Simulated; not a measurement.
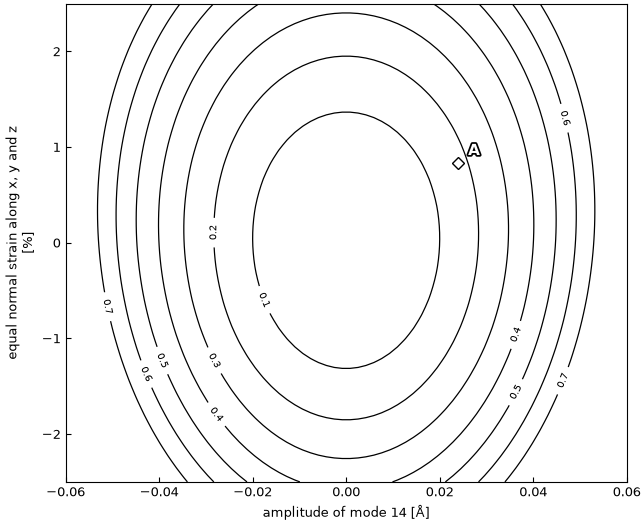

C (P6_3/mmc, No. 194; 8 atoms in the cell). The energy is mapped over a normal mode and a strain (zone-centre modes of the 8-atom cell of this scan) (x along [1 0 0], y along [1 2 0], z along [0 0 1] of the conventional cell). Coordinates scanned: (1) amplitude of mode 14 (1190 cm⁻¹), largest displacement in the unstrained cell; (2) equal normal strain along x, y and z. Nothing is relaxed (the pattern is fixed in fractional coordinates). The grid has 11 × 7 points; 42 points were computed and 35 follow by symmetry. Points are written as (first, second). Energies: eV per cell, counted from the lowest grid point. Theory: DFT PBE, scalar-relativistic, plane waves, PAW. Settings: cutoff 520 eV, k-mesh 12×12×4 in the order of the run's cell vectors, gaussian smearing 0.05 eV, no spin polarisation.

In the figure: contour lines labelled in eV (none above 0.7), the point A. Between grid points the surface is interpolated.

Question: Is A at rest? If not, where is it pushed?

Answer: A, at (0.024 Å, 0.83 %), is not a stationary point. The computed force is 11 eV for each Å towards smaller values of the first coordinate and 0.082 eV for each 1 % towards smaller values of the second coordinate.

PAW datasets: the set soft_1.

Cost: the run behind this (8 atoms in its input) needed 10 min (wall time) on 2 threads of Arm Neoverse N1. Launch command: `dft run input.yaml --threads 2 --pin off --max-ram 4096MiB --backend cpu --events-out ev --progress --plain --runs-dir out`. The host was shared, so the time is rough. The program was a development build.
